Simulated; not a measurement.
Read the following structure.

```xyz
4
Lattice="3.8414 0.0000 0.0000 0.0000 3.8414 0.0000 0.0000 0.0000 3.8414" Properties=species:S:1:pos:R:3 pbc="T T T"
Re    0.0000    0.0000    0.0000
Re    0.0000    1.9207    1.9207
Re    1.9207    0.0000    1.9207
Re    1.9207    1.9207    0.0000
```

**Describe what this structure looks like.**

The element is rhenium. It is face-centred cubic, space group Fm-3m (No. 225). Type of structure: face-centred cubic (Cu type). The cell holds four atoms. Re is coordinated by twelve Re in a cuboctahedral arrangement at 2.72 Å. The bonds build a three-dimensional framework.

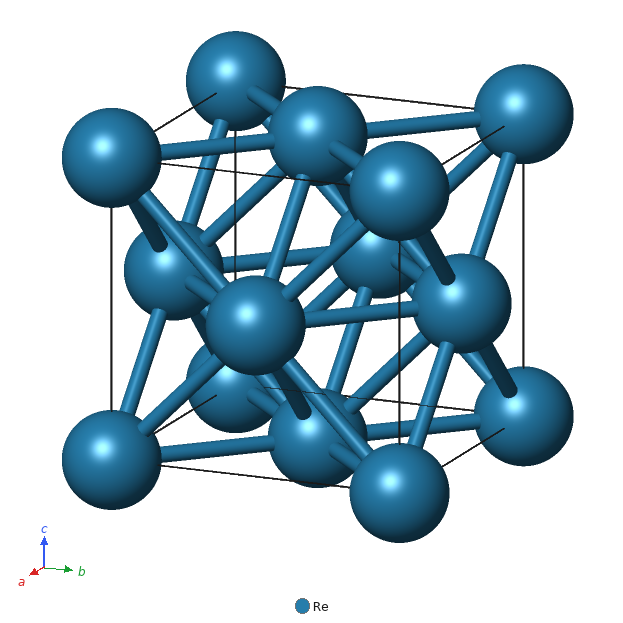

The figure gives a ball-and-stick picture of the atoms, viewed slightly off an axis. The conventional unit cell is outlined; an atom on or near a face, edge or corner is repeated at each equivalent position.

Starting structure: a structure based on an entry of the Crystallography Open Database. The cell was then strained or its atoms displaced on purpose. A calculation with the program used it as input.

At this level of theory the cell isn't at rest (compressed, at 13 GPa), so its distances can differ from those at equilibrium, the more so the softer the solid.

A run of the PBEsol single point behind this took 4.2 s (wall time) on one thread of Intel Xeon at 2.5 GHz (Skylake/Cascade Lake), with a peak memory of 0.32 GiB. Launch command: `dft run input.yaml --threads 1 --pin off --max-ram 2560MiB --backend cpu --events-out ev --progress --plain --runs-dir out`. The host was shared, and the program was a development build.
